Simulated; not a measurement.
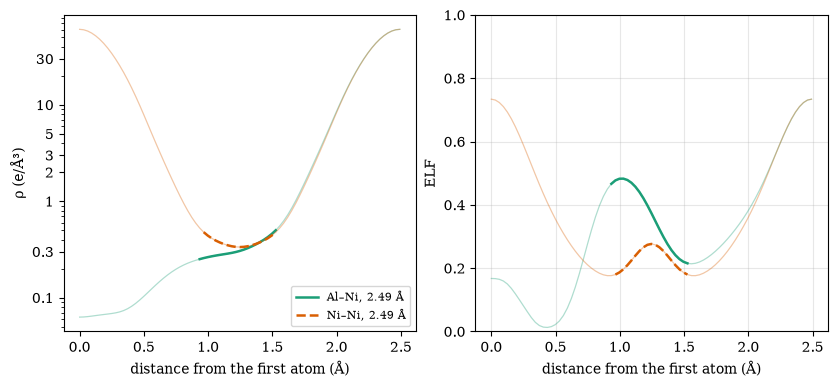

AlNi$_{3}$. Valence pseudo-density and electron localisation function along straight lines between neighbouring atoms. Thin, pale parts lie inside the atomic spheres.

Space group Pm-3m; a cell that goes back to a database of computed crystals (as listed there, or changed since), not necessarily the ambient phase; computed pressure about 12 GPa in this cell; spin-polarised.

The calculation used an electronic-structure code, Kohn-Sham DFT of a periodic cell, RPBE, built-in PAW.

Core electrons are frozen (PAW), and the valence fields are smoothed inside the atomic spheres.

### Compare the contacts.

Al–Ni (2.49 Å): the density is about 0.3 e/Å³ at the midpoint; the ELF is about 0.35 at the midpoint.
Ni–Ni (2.49 Å): the density is about 0.33 e/Å³ at the midpoint; the ELF is about 0.30 at the midpoint: no localised pair shows between them.

Run time: the RPBE band structure behind this (4 atoms in its input) needed 11 s of wall time on 2 threads of Intel Xeon Platinum 8175M (Skylake/Cascade Lake), with a peak memory of 0.49 GiB. The host was shared with other jobs. The program was a development build.
